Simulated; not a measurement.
HfO₂

The calculation's input:

```
crystal:
  lattice:
    - [0.0, 2.548805761, 2.548805761]
    - [2.548805761, 0.0, 2.548805761]
    - [2.548805761, 2.548805761, 0.0]
  atoms:
    - { symbol: Hf, position: [0.0688421817, -0.0463334395, -0.0464775288] }
    - { symbol: O, position: [0.3188421817, 0.2036665605, 0.2035224712] }
    - { symbol: O, position: [0.6123156367, 0.8426668791, 0.8429550575] }
basis:
  ecutwfc: 420
kpoints:
  mp_grid: { grid: [8, 8, 8] }
hamiltonian:
  xc: pbe
scf:
  occupations: { method: gaussian, width: 0.05 }
output:
  forces: true
  stress: true
  eigenvalues: true
  write_density: true
  write_potential: true
  elf: true
  volumetric_format: npy
relax:
  adjacent_minimum: "off"
  f_tol: 0.01
  max_steps: 80
  cell: { stress_tol: 0.1 }
```

Run with:

```sh
dft run input.yaml --threads 1 --pin off --max-ram 2560MiB --backend cpu --events-out ev --progress --plain --runs-dir out
```

Below, planes, directions and counts refer to the conventional cell (a = 5.10 Å, b = 5.10 Å, c = 5.10 Å, α = 90.00°, β = 90.00°, γ = 90.00°).

The fields are those of the run's last geometry, not of the input's.

Space group Fm-3m; changed on purpose from its base cell (atom 3 moved 0.75 A; relaxed back).

Computed with DFT PBE, scalar-relativistic, plane waves, PAW.

The density is the valence pseudo-density of a PAW calculation; it isn't the true density close to the nuclei.

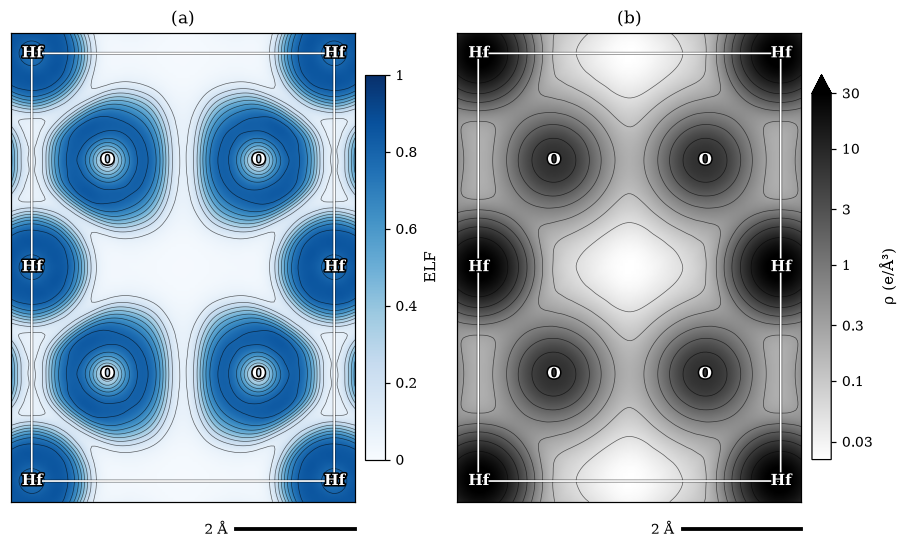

Figure 1. (a) electron localisation function; (b) valence pseudo-density on the (11̄0) plane of the conventional cell.

> Describe what can be read from this map.

The plane passes through Hf and O nuclei. Hf–O (2.21 Å): ρ at the midpoint is about 0.56 e/Å³; the ELF peaks at about 0.85 in the valence shell of O, 0.6 Å from its nucleus, and drops to about 0.15 between the two atoms: no shared electron pair shows on this line. Between the atoms the lowest density in this plane is 0.02 e/Å³. The features right at Hf lie inside the PAW spheres, where the map follows smoothed inner orbitals and isn't to be read closely.

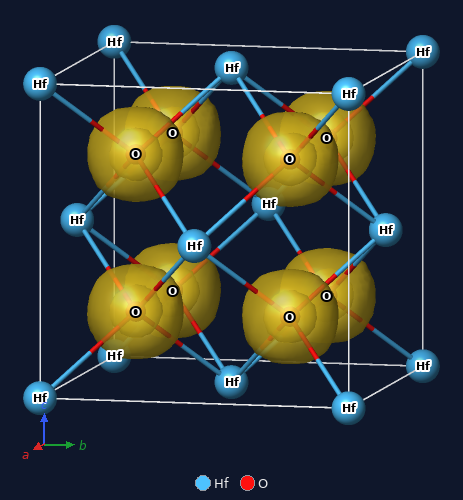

Figure 2. Isosurface of the electron localisation function at 0.75 (yellow), seen slightly off an axis. Only the valence region is drawn (cores and ρ < 0.01 e/Å³ removed). Sticks mark near contacts.

> What do the ELF domains correspond to?

The ELF exceeds this value in eight regions wrapped around O (the valence shell of each), counted in one cell of 12 atoms. Regions shared between cells count once.

> Does the calculation give a band gap?

It is gapped, with a Kohn–Sham gap of 3.7 eV at the computed k-points (the band edges may lie off the mesh, which would make the gap smaller).

The PBE cell relaxation behind this (3 atoms in its input) took 3.2 min of wall time on one thread of Arm Neoverse V2, with a peak memory of 0.49 GiB. The host was shared with other jobs. The program was a development build.
